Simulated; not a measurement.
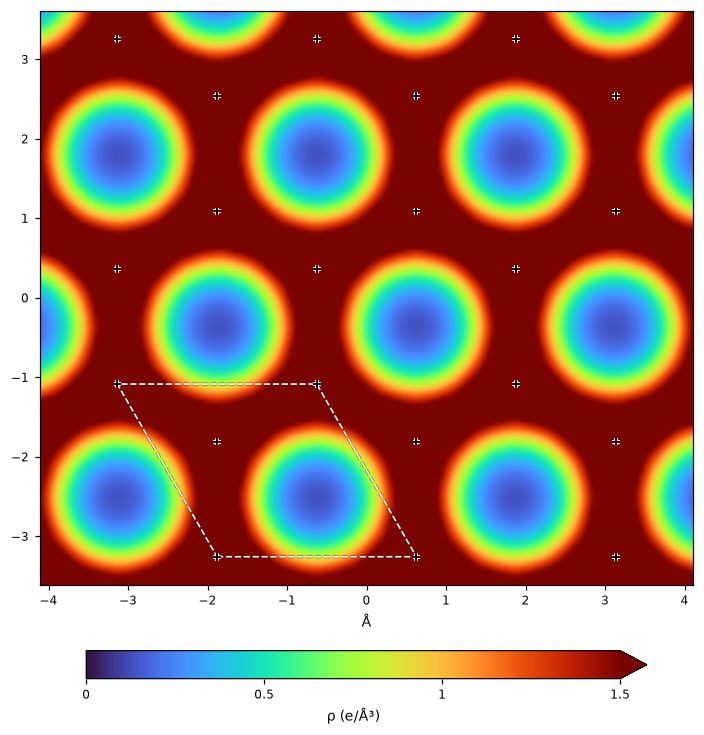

The valence charge density (pseudo) on a plane through atoms (crosses mark nuclei in the plane).

All numbers below come from DFT PBE, scalar-relativistic, plane waves, PAW.

Candidates:
A. C, a = 2.51 Å, b = 2.51 Å, c = 7.84 Å, α = 90.00°, β = 90.00°, γ = 120.00°. Space group P6/mmm; a cell that goes back to a database of computed crystals (as listed there, or changed since), not necessarily the ambient phase; computed pressure about −5 GPa in this cell.
B. N, a = 3.13 Å, b = 3.13 Å, c = 3.13 Å, α = 90.00°, β = 90.00°, γ = 90.00°. Space group P4₃32.

**Which candidate gave the map?**

Candidate A: C on the (001) plane of the conventional cell, which holds C. C–C (1.45 Å): ρ at the midpoint is about 1.9 e/Å³.

Timing: of two timed runs behind this (inputs of 2 to 4 atoms), the shorter took 13 s of wall time and the longer 2.7 min, on 1 to 2 threads of Arm Neoverse N1. The hosts were shared, and the program was a development build.
